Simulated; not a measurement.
## Run report: ZnS, band-structure calculation

- system: ZnS (2 atoms in the cell)
- method: DFT, r2SCAN, plane waves, PAW, no spin polarisation

The structure derives from an entry of the Crystallography Open Database. The geometry comes from this level: r2SCAN (a point of a series of strains). It belongs to a series of runs on one base structure; here: uniaxial_y strain -1.6%.

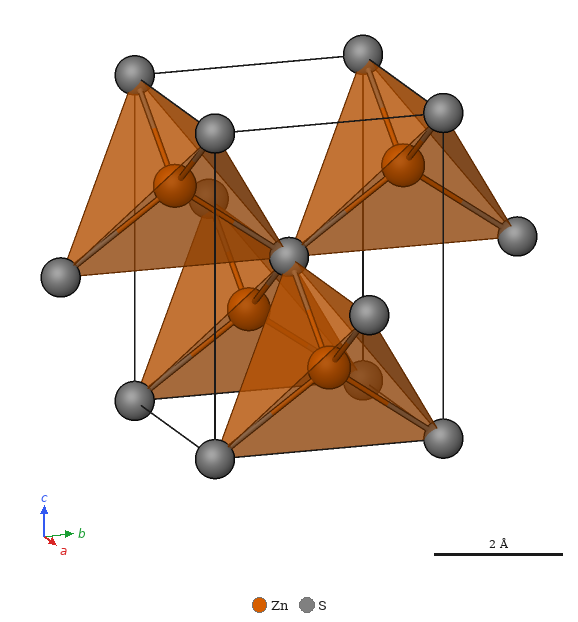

Figure 1. The structure as given in the input (polyhedral view of the cell 2 times as large as that of the calculation, set on its symmetry axes, seen slightly off an axis; polyhedra are completed across the faces of the cell).

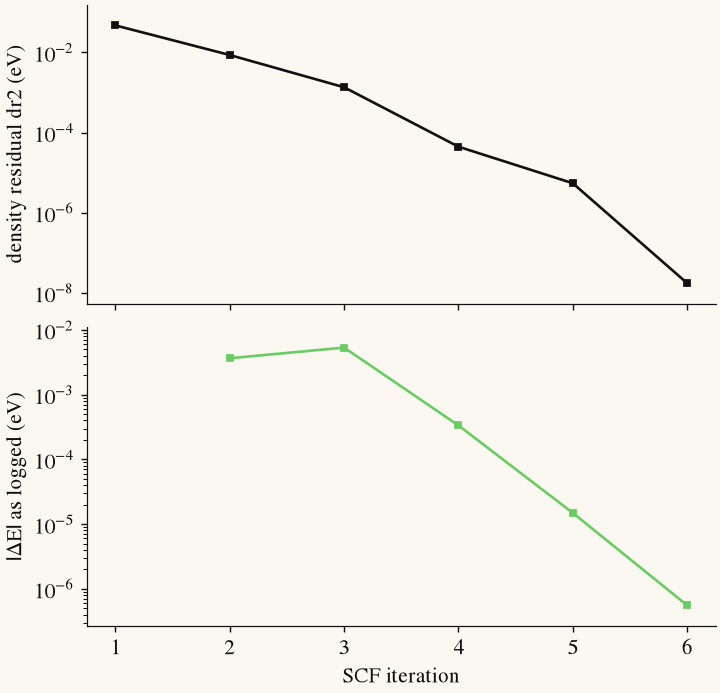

Figure 2. Convergence of the self-consistent field: density residual dr2 and size of the energy change against the SCF iteration. The residual falls at every step.

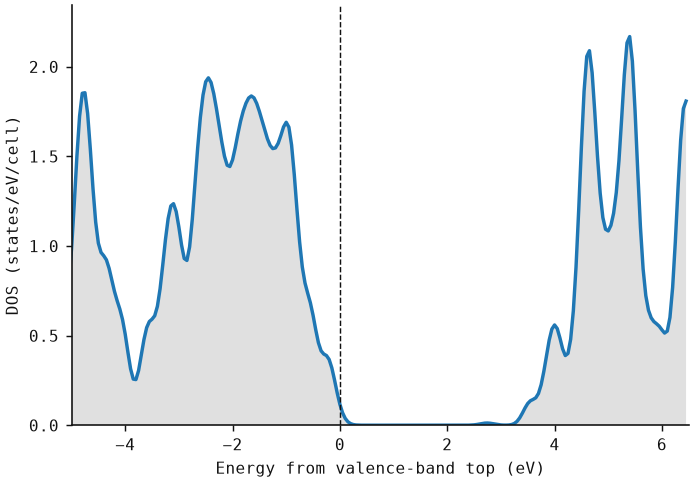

Figure 3. Density of states (the curve is built from the levels of the k mesh with Gaussians 0.3 eV wide, which also blur the band edges), with energies from the valence-band top. There is a gap of 2.74 eV on the k-point mesh. Small ripples come from the finite k-point mesh.

The input that produced these results follows, with the program's output.

**The input**
```yaml
crystal:
  lattice:
    - [0.0, 2.6507206157, 2.6940955541]
    - [2.6940955541, 0.0, 2.6940955541]
    - [2.6940955541, 2.6507206157, 0.0]
  atoms:
    - { symbol: Zn, position: [0.25, 0.25, 0.25] }
    - { symbol: S, position: [0.0, 0.0, 0.0] }
kpoints:
  mp_grid: { grid: [8, 8, 8] }
  band_path:
    path:
      - [0.0, 0.0, 0.0]
      - [-0.5, -0.5, 0.0]
      - [-0.375, -0.375, 0.25]
      - [-0.375, 0.0, 0.375]
      - [0.0, 0.0, 0.5]
      - [-0.5, -0.25, 0.25]
    npoints: 1
hamiltonian:
  xc: r2scan
scf:
  occupations: { method: fixed }
  n_extra_bands: 4
output:
  forces: true
  stress: true
  eigenvalues: true
```

Command:
```bash
dft run input.yaml --threads 4 --pin off --max-ram 5529MiB --backend cpu --events-out ev --progress --plain --runs-dir out
```

**What the program printed**
```
scf.n_extra_bands = 4 over 9 filled bands (N_el = 18.0): the run solves 13 bands
Engine: dft, x86_64-unknown-linux-gnu
Pseudopotentials: kind: paw
Pseudopotential: Zn, paw, valence charge 12, recommended cutoff 500 eV (meta_gga), Zn.paw
Pseudopotential: S, paw, valence charge 6, recommended cutoff 500 eV (meta_gga), S.paw
Functional definition: r2SCAN
  parameter k0 = 0.174
  parameter k1 = 0.065
  parameter a1 = 4.9479
  exchange = r2scan_x(k0 = k0, k1 = k1, a1 = a1)
  correlation = r2scan_c
Crystal: 2 atoms, lattice volume = 38.479 Å³
Basis set: ecut = 500 eV, 941 PW (Γ), exchange–correlation on 120×120×120 points (64 copies of the dense FFT grid, shifted against one another)
Bands: 13, of which v1, the nominal top of the filled ones, is band 9 counted from 1 (8 counted from 0)
Symmetry: 8 space group operations
Space group: I-4m2 (ITA 119), of the structure as read, at distance tolerance 3.4e-5 Å
k-points: 59 of 512 (time reversal used)
Non-local potential: Zn, projectors of the file, l = 0: 2, l = 1: 2, l = 2: 3, l = 3: 1
Non-local potential: S, projectors of the file, l = 0: 2, l = 1: 2, l = 2: 2
PAW form: soft (Blöchl's): semilocal exchange-correlation on the pseudo side does not see the compensation charge
PAW frozen core: Zn, regenerated for the run's functional (the file was generated under x = pbe(κ = 0.804, μ = 0.2195149727645171), c = pbe(β = 0.06672455060314922))
PAW frozen core: S, regenerated for the run's functional (the file was generated under x = pbe(κ = 0.804, μ = 0.2195149727645171), c = pbe(β = 0.06672455060314922))
PAW one-centre angular grid: Zn, 590 points (default); XC on 261 of its mesh's 2673 points in the sphere
PAW one-centre angular grid: S, 302 points (default); XC on 160 Gauss nodes
Initial density: superposition of atomic densities (neutral atoms: chi_scale 0, normalization atom), corrected by the library's trained network
Initial wavefunctions: pseudopotential atomic-orbital guess
Functional: x = r2scan, c = r2scan; τ floored in thin density (d = 2e-4 eV/Å³)
SCF iter   1: F=—  HF=-4233.448034 eV  |F-HF|=—  |Δ(HF+E_count)|=         —  Δρ=1.57e-2  dr2=4.72e-2  dr2_τ=7.07e-3  ethr=1.77e-3  ⟨swp⟩=4.6  Hψ=4123  notcnv=0  defer=94
preconditioner: auto → none  [insulator: Δε(μ)=2.724 eV  Ē_g=13.173 eV  n_scr=14 (ndim 8)  ℏωp=25.4 eV  f_vac=0.023  ε∞_Penn≈4.7]
SCF iter   2: F=—  HF=-4233.451692 eV  |F-HF|=—  |Δ(HF+E_count)|=   3.66e-3  Δρ=4.80e-3  dr2=8.61e-3  dr2_τ=3.57e-4  ethr=2.62e-4  ⟨swp⟩=2.4  Hψ=1864  notcnv=0  defer=116
SCF iter   3: F=—  HF=-4233.446338 eV  |F-HF|=—  |Δ(HF+E_count)|=   5.35e-3  Δρ=2.92e-3  dr2=1.35e-3  dr2_τ=8.42e-6  ethr=4.78e-5  ⟨swp⟩=2.2  Hψ=1374  notcnv=0  defer=115
SCF iter   4: F=—  HF=-4233.446673 eV  |F-HF|=—  |Δ(HF+E_count)|=   3.35e-4  Δρ=2.70e-4  dr2=4.44e-5  dr2_τ=2.35e-6  ethr=7.48e-6  ⟨swp⟩=3.0  Hψ=1889  notcnv=0  defer=117
SCF iter   5: F=—  HF=-4233.446658 eV  |F-HF|=—  |Δ(HF+E_count)|=   1.49e-5  Δρ=1.25e-4  dr2=5.44e-6  dr2_τ=6.73e-8  ethr=2.47e-7  ⟨swp⟩=2.0  Hψ=918  notcnv=0  defer=1
SCF iter   6: F=-4233.446657 eV  HF=-4233.446657 eV  |F-HF|=4.99e-9  |Δ(HF+E_count)|=   5.56e-7  Δρ=7.90e-6  dr2=1.75e-8  dr2_τ=2.10e-9  ethr=5.56e-10  ⟨swp⟩=5.7  Hψ=4766  notcnv=0
SCF 1 converged in 6 iterations: F = -4233.446657 eV  dr2 = 1.75e-8
  greatest PAW one-centre occupation: 0.983 electrons in one spin orbital (limit 2), on the Zn atom at site 0 (counted from 0), in its partial waves of l = 2
NSCF: frozen V_eff on 6 k-points
SCF converged after 6 iterations
Free energy (F): -4233.446657 eV
Harris-Foulkes:  -4233.446657 eV  (|F-HF|=4.99e-9)
Internal energy: -4233.446657 eV  (E = F + TS)
E sigma→0 (E₀):  -4233.446657 eV
Fermi energy:    5.879226 eV
--- Per-component energies (eV) ---
  E_band       = 1.830834
  E_kinetic    = 238.018520
  E_local      = -2030.123051  (includes V_loc(G=0)·N_el)
  E_nonlocal   = 646.441115
  E_hartree    = 852.171816
  E_xc         = -216.069314
  E_vxc        = -148.621216  (∫ρ·V_xc dr)
  E_paw        = -2459.675918  (= ΣΔE_a)
  E_vpaw       = -415.579470  (= ΣTr[D̂ρ^β])
  E_aug_tail   = -0.000059  (compensation charges beyond the density's cutoff)
  E_vtau       = 7.351593  (kinetic-family band-sum trace: ∫τ·v_τ [+ j·A + Jᵃ·Aᵃ] dr)
  E_ewald      = -1263.917380
  E_core_change = -0.292385  (= ΣΔE_core)
  E_smearing   = -0.000000  (= −TS)
  E_closure    = -0.000000  (closes the sum)
  Σ components = -4233.446657   (vs F -4233.446657, Δ=0.00e0)
--- Forces (eV/Å), atoms counted from 1 ---
  atom   1  Zn    -0.00000000     0.00000000    -0.00000000
  atom   2  S      0.00000000    -0.00000000     0.00000000
  max |Σ_I F_I| component: 1.39e-17 eV/Å
--- Stress (GPa, compression-positive) ---
        1.134829       0.000000      -0.000000
        0.000000       1.805206       0.000000
       -0.000000       0.000000       1.134829
  P = ⅓ Tr σ = 1.3583 GPa (13.583 kbar)
--- Band table (eV; the first three rows and the last of 59) ---
  k-point 0: bands = ["-8.0198", "-0.7627", "-0.7627", "-0.7529", "-0.1913", "-0.1865", "5.8210", "5.8210", "5.8792", "8.6204", "12.6915", "12.6915", "12.6926"]
  k-point 1: bands = ["-7.8949", "-0.7589", "-0.7399", "-0.7317", "-0.1924", "-0.1887", "4.7356", "5.6593", "5.7078", "9.4079", "12.6081", "12.9544", "12.9710"]
  k-point 2: bands = ["-7.5679", "-0.7097", "-0.6898", "-0.6787", "-0.1870", "-0.1869", "2.9293", "5.3065", "5.3744", "9.9151", "13.2884", "13.2976", "13.4326"]
  k-point 58: bands = ["-6.6675", "-0.7861", "-0.3807", "-0.3807", "-0.1038", "0.0590", "1.1897", "3.4040", "3.4040", "9.4487", "10.1973", "17.9008", "18.7682"]
```

**File bands.tsv**
```
# k_distance	band_0	band_1	band_2	band_3	band_4	band_5	band_6	band_7	band_8	band_9	band_10	band_11	band_12
# fermi_ev = 5.879226
# lock_threshold_ev = 1e-6
# [0, 0, 0] at k_distance = 0.000000
# [-0.5, -0.5, 0] at k_distance = 1.166103
# [-0.375, -0.375, 0.25] at k_distance = 1.581769
# [-0.375, 0, 0.375] at k_distance = 2.297819
# [0, 0, 0.5] at k_distance = 3.019720
# [-0.5, -0.25, 0.25] at k_distance = 3.851053
# levels_relative_to = fermi_ev
# free_energy_ev = -4233.446657
# largest_residual_norms_ev = 1.076e-3 5.826e-4 4.625e-4 8.228e-4 7.291e-4 1.371e-3 8.327e-4 6.170e-4 5.995e-4 1.772e-3 8.955e-4 1.597e-3 2.112e-3
0.000000	-13.899067	-6.641911	-6.641911	-6.632097	-6.070510	-6.065724	-0.058210	-0.058210	0.000000	2.741127	6.812228	6.812228	6.813404
1.166103	-12.577266	-6.669346	-6.266609	-6.244099	-5.986794	-5.848542	-4.787779	-2.405172	-2.366728	3.659764	4.484395	11.821674	12.862954
1.581769	-12.598060	-6.548425	-6.323083	-6.184591	-6.031141	-5.703997	-4.860461	-3.351400	-1.941018	4.480452	6.483010	9.913404	10.380789
2.297819	-12.581052	-6.543383	-6.329473	-6.194710	-6.027204	-5.691149	-4.803564	-3.338484	-2.028611	4.353148	6.344687	10.026481	10.345050
3.019720	-12.903279	-6.515985	-6.501466	-6.040082	-6.032224	-5.858388	-5.604296	-1.011441	-0.919064	3.813289	7.232758	7.385941	9.463451
3.851053	-12.555951	-6.490256	-6.323687	-6.148010	-6.110793	-5.638644	-4.785472	-2.966844	-2.930612	5.951970	6.609650	8.383129	8.560039
```

**Results in brief**

```json
{"quantity": "outcome", "value": "converged"}
{"quantity": "space group (tolerance 0.01 Å)", "value": "I-4m2 (119)"}
{"quantity": "electrons treated", "value": "18"}
{"quantity": "free energy", "value": "−4233.4467 eV"}
{"quantity": "Fermi energy", "value": "5.879 eV"}
{"quantity": "gap on the k-point mesh", "value": "2.74 eV"}
{"quantity": "pressure", "value": "1.36 GPa"}
{"quantity": "largest force (length of the vector)", "value": "under 0.001 eV/Å"}
{"quantity": "hardware", "value": "4 threads of Intel Xeon (Sapphire Rapids), 16 GiB of memory available, shared host"}
{"quantity": "wall time", "value": "1.8 s (CPU time 6.1 s)"}
{"quantity": "peak memory", "value": "0.53 GiB"}
```
